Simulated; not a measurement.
# Fermi surface of BaRuO$_{3}$ (space group Pm-3m, No. 221)

Input file:

```yaml
crystal:
  lattice:
    - [4.063668, 0.0, 0.0]
    - [0.0, 4.063668, 0.0]
    - [0.0, 0.0, 4.063668]
  atoms:
    - { symbol: Ba, position: [0.0, 0.0, 0.0] }
    - { symbol: Ru, position: [0.5, 0.5, 0.5], spin: 1.0 }
    - { symbol: O, position: [0.5, 0.5, 0.0] }
    - { symbol: O, position: [0.5, 0.0, 0.5] }
    - { symbol: O, position: [0.0, 0.5, 0.5] }
basis:
  ecutwfc: 420
kpoints:
  mp_grid: { grid: [10, 10, 10] }
hamiltonian:
  xc: pbe
  pseudopotentials: { kind: paw }
scf:
  occupations: { method: gaussian, width: 0.05 }
output:
  forces: true
  eigenvalues: true
  eigenstates:
    nscf_kmesh: { grid: [26, 26, 26] }
    top_band: c6
    de_dk: true
    localisation: true
  stress: true
  populations: true
checkpoint:
  write: ck
  compress: false
  write_wavefunctions: false
  write_every: 100000
magnetization:
  spin_polarized: true
```

Launched as:

```sh
dft run input.yaml --threads 2 --pin off --max-ram 5120MiB --backend cpu --events-out ev --progress --plain --runs-dir out
```

Method: DFT PBE, scalar-relativistic, plane waves, PAW; levels and slopes on a dense k mesh at the converged density. Collinear spin polarisation. Mesh 26×26×26, interpolated with the band slopes. The geometry was not relaxed. The cell comes from a database of computed structures, not from a measurement.

### 1. The sheets

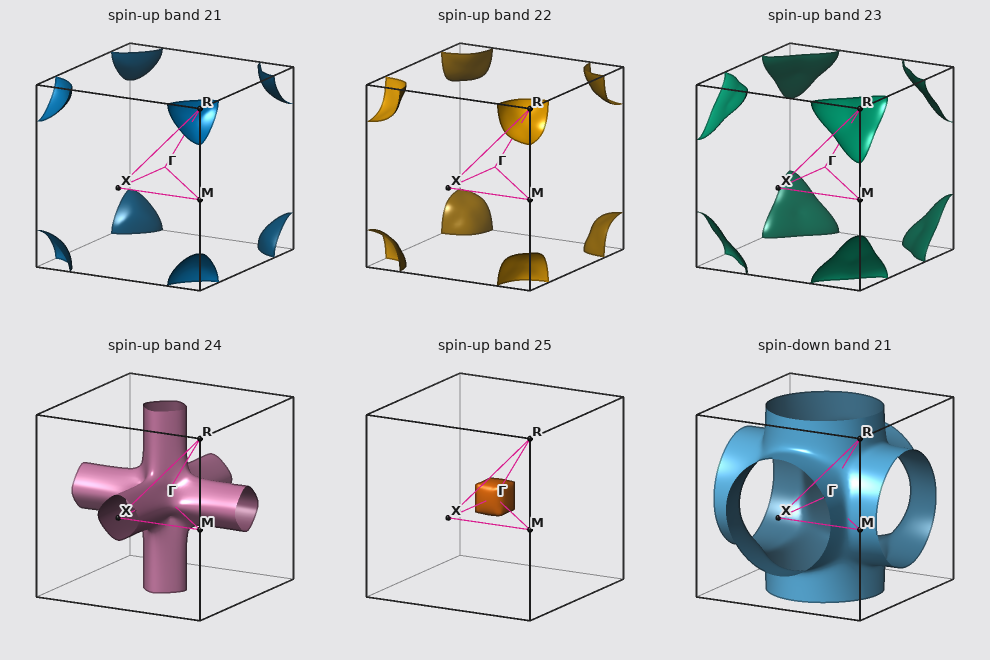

Computed Fermi surface of this crystal. Each panel holds one band. The brighter face of a sheet looks towards empty states. Only the first six of 8 bands are drawn.

Q: What does each sheet look like, and where are the electron and hole pockets?

A: Eight bands cross the Fermi level; this is a three-dimensional metal.

Spin-up band 21: one hole pocket centred at R (3.0 % of the zone).
Spin-up band 22: one hole pocket centred at R (3.7 % of the zone).
Spin-up band 23: one hole pocket centred at R (6.4 % of the zone).
Spin-up band 24: an open electron network that joins neighbouring zones in all directions (11 % of the zone).
Spin-up band 25: one electron pocket centred at Γ (0.51 % of the zone).
Spin-down band 21: an open network that joins neighbouring zones in all directions (the band is filled at Γ and X and empty at R and M).
A pocket cut by a face of the zone is counted once with the part on the opposite face.

### 2. The two spins

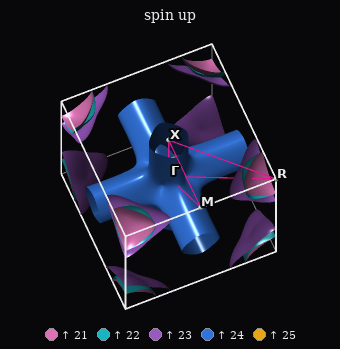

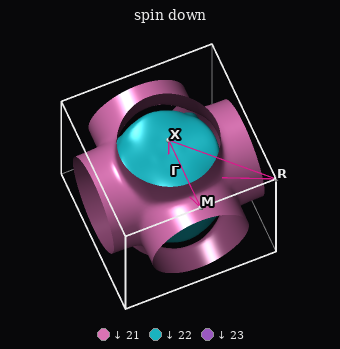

Spin-resolved Fermi surfaces of this crystal; the net moment is 2.0 μB per cell, and spin up is the majority channel.

Q: How do the two spin channels differ at the Fermi level?

A: Spin up has five and spin down three bands crossing, with 1.1 and 1.2 states/eV per cell, so (N↑ − N↓)/(N↑ + N↓) = −0.03.

### 3. Cuts and bands

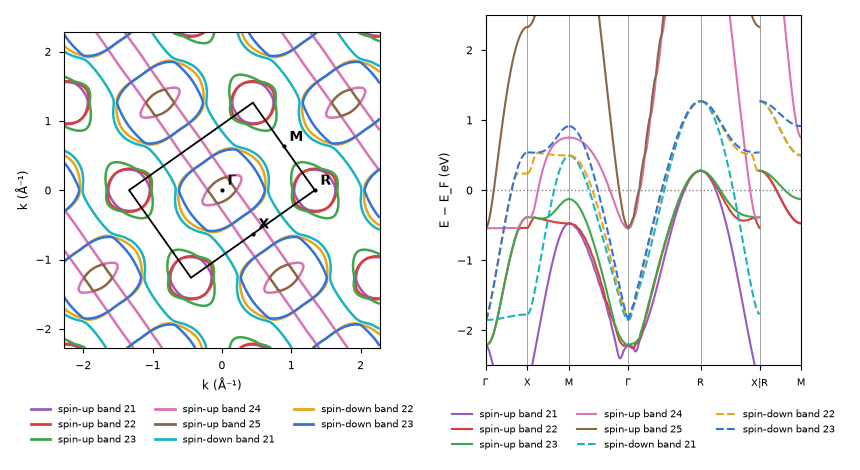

This crystal: cut through the Fermi surface in the plane through Γ, R and M, and the bands that cross the Fermi level.

Q: For each band, read its level at the labelled points (eV from the Fermi level).

A:
| band | Γ | R | M | X |
| --- | --- | --- | --- | --- |
| spin-up band 21 | −2.21 | +0.28 | −0.47 | below |
| spin-up band 22 | −2.21 | +0.28 | −0.47 | −0.54 |
| spin-up band 23 | −2.21 | +0.28 | −0.13 | −0.38 |
| spin-up band 24 | −0.54 | above | +0.75 | −0.38 |
| spin-up band 25 | −0.54 | above | above | +2.33 |
| spin-down band 21 | −1.85 | +1.27 | +0.50 | −1.77 |
| spin-down band 22 | −1.85 | +1.27 | +0.50 | +0.24 |
| spin-down band 23 | −1.85 | +1.27 | +0.91 | +0.54 |

Negative values are filled states; "above" and "below" lie outside the plotted window.

### 4. Speeds

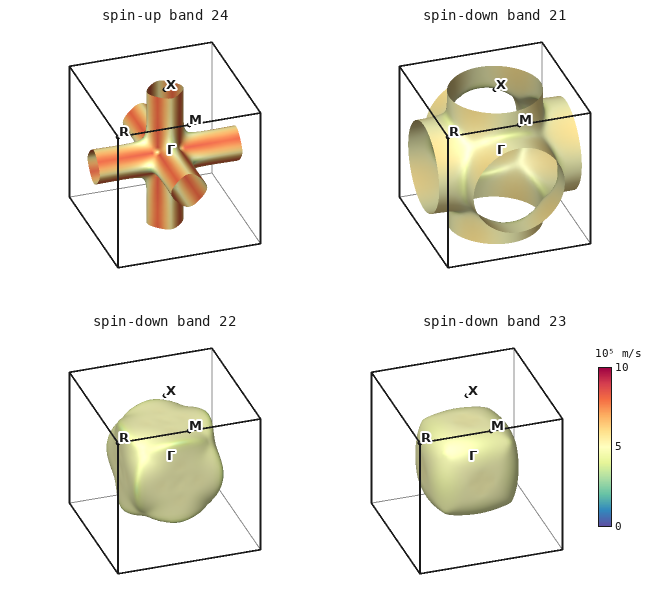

Fermi surface of this crystal (the four sheets of greatest area among eight bands), coloured by the Fermi speed.

Q: How fast are the electrons on each sheet?

A: Spin-up band 24: 4.7 to 8.2 × 10⁵ m/s over most of the sheet, 6.6 × 10⁵ m/s on average over states. Spin-down band 21: 4.2 to 5.8 × 10⁵ m/s over most of the sheet, 5.2 × 10⁵ m/s on average over states. Spin-down band 22: 4.0 to 5.2 × 10⁵ m/s over most of the sheet, 4.8 × 10⁵ m/s on average over states. Spin-down band 23: 4.5 to 5.2 × 10⁵ m/s over most of the sheet, 4.8 × 10⁵ m/s on average over states.

### 5. Weight on the atoms

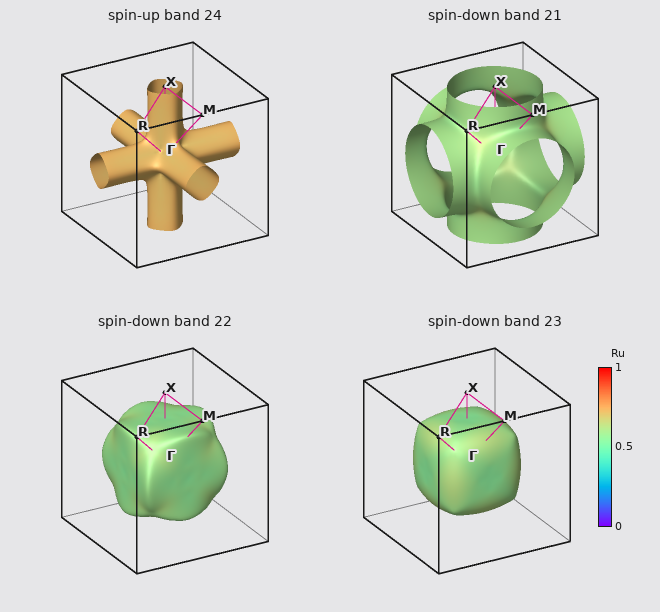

Fermi surface of this crystal (the four sheets of greatest area among eight bands), coloured by the weight of the states on Ru (Voronoi cells).

Q: How much Ru character do the sheets have, and what else?

A: Spin-up band 24: Ru (73 %) and O (27 %). Spin-down band 21: Ru (60 %) and O (38 %). Spin-down band 22: Ru (58 %) and O (40 %). Spin-down band 23: Ru (60 %) and O (38 %).

No Hubbard term was used, so a compound that is really a magnetic or Mott insulator can come out metallic. The run ends with a net moment of 2.0 μB a cell, the order reached from its starting moments, not necessarily the lowest. Spin-orbit coupling is left out; with Ba and Ru it can split, shift or remove sheets. Necks and pockets thinner than about two mesh steps aren't resolved, so separate pockets may in truth be joined.

Time for the whole run: 62 s on 2 threads of Arm Neoverse V2, with other jobs on the host, peak memory 1.1 GiB.
